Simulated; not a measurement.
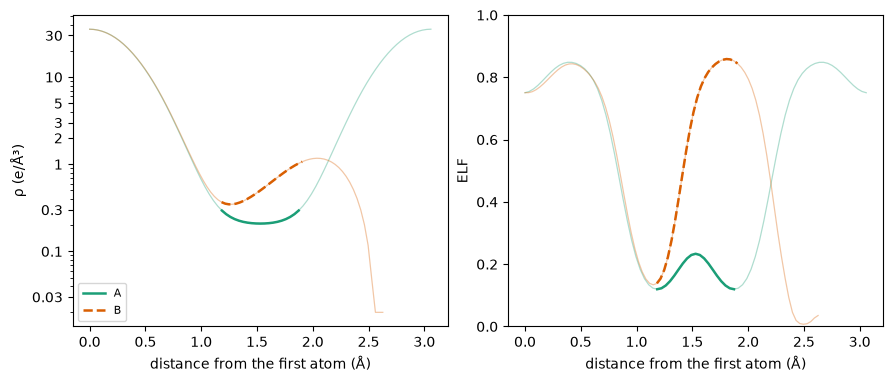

Hf2S. Valence electron density and ELF along straight lines between neighbouring atoms. Thin, pale parts lie inside the atomic spheres.

Space group P6₃/mmc; a cell that goes back to a database of computed crystals (as listed there, or changed since), not necessarily the ambient phase.

These are results of DFT r2SCAN, scalar-relativistic, plane waves, PAW, not measurements.

In a PAW calculation such maps are meaningful between the atoms, not at the nuclei.

Which curve belongs to which contact (Hf–Hf and Hf–S)? The first atom named is at distance zero.

Curve A: Hf–Hf (3.06 Å): ρ at the midpoint is about 0.21 e/Å³; the ELF is about 0.25 at the midpoint: no localised pair shows between them. Curve B: Hf–S (2.63 Å): the density is about 0.35 e/Å³ at the midpoint; the ELF peaks at about 0.85 in the valence shell of S, 0.8 Å from its nucleus, and is about 0.30 at the midpoint; no shared electron pair shows on this line.

Time and hardware: a run of the r2SCAN cell relaxation behind this (6 atoms in its input) took 6.6 min (wall time) on one thread of Intel Xeon at 2.7 GHz, with a peak memory of 0.91 GiB. The host was shared, so the time is rough. The program was a development build.
